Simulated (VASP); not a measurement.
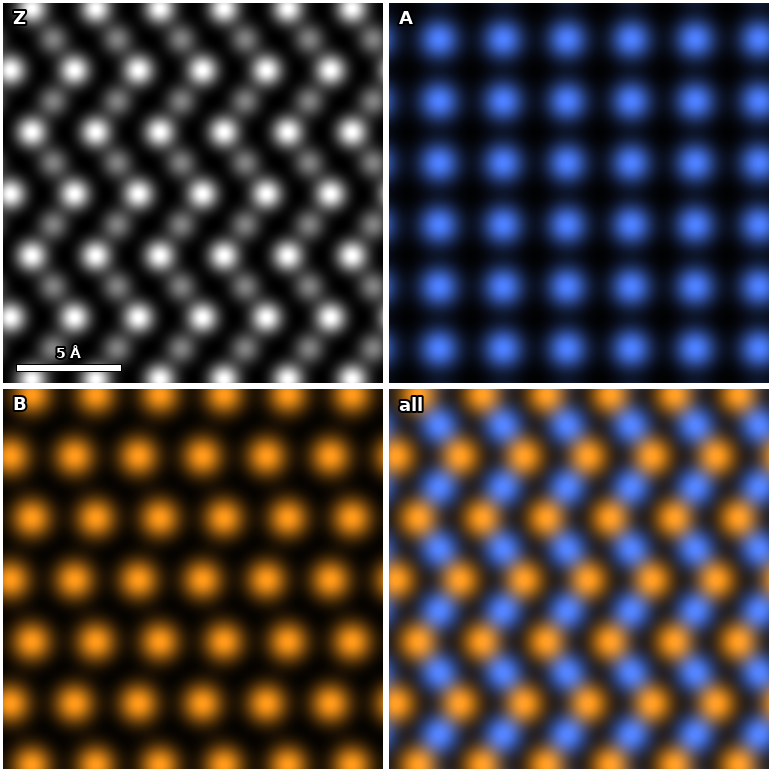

VSe (P6_3/mmc, No. 194) along [100]. Panel Z: Simulation: incoherent imaging, intensity Z^1.7 per atom, probe width 1.21 Å, thin sample. The probe carries 25 % of its weight in a tail 2.5 times as wide. The other panels are simulated element maps (the number of atoms of one element along the beam, blurred by 1.6 Å; each on its own scale, no channelling); the last overlays them. Structure used: an entry of the Crystallography Open Database, as set up for an electronic-structure calculation.

```cif
data_structure
_symmetry_space_group_name_H-M 'P 1'
_symmetry_Int_Tables_number 1
_cell_length_a 3.5820
_cell_length_b 3.5820
_cell_length_c 5.9920
_cell_angle_alpha 90.000
_cell_angle_beta 90.000
_cell_angle_gamma 120.000
_cell_volume 66.58
loop_
_atom_site_label
_atom_site_type_symbol
_atom_site_fract_x
_atom_site_fract_y
_atom_site_fract_z
_atom_site_occupancy
Se1 Se 0.66667 0.33333 0.75000 1
Se2 Se 0.33333 0.66667 0.25000 1
V1 V 0.00000 0.00000 0.50000 1
V2 V 0.00000 0.00000 0.00000 1
```

Question: Which element does each lettered map show?

Answer: A: V, B: Se. The projected cell (3.10 × 5.99 Å, 90°) holds 4 columns: 2 of Se and 2 of V. No column is shared by two of the mapped elements.

Run time: the PBE single point behind this (4 atoms in its input) took 2.2 min of wall time on one MPI rank of Intel Xeon Platinum 8488C (Sapphire Rapids). The command was `mpirun -np 1 vasp_std > vasp.out`. The host was shared, so the time is rough.
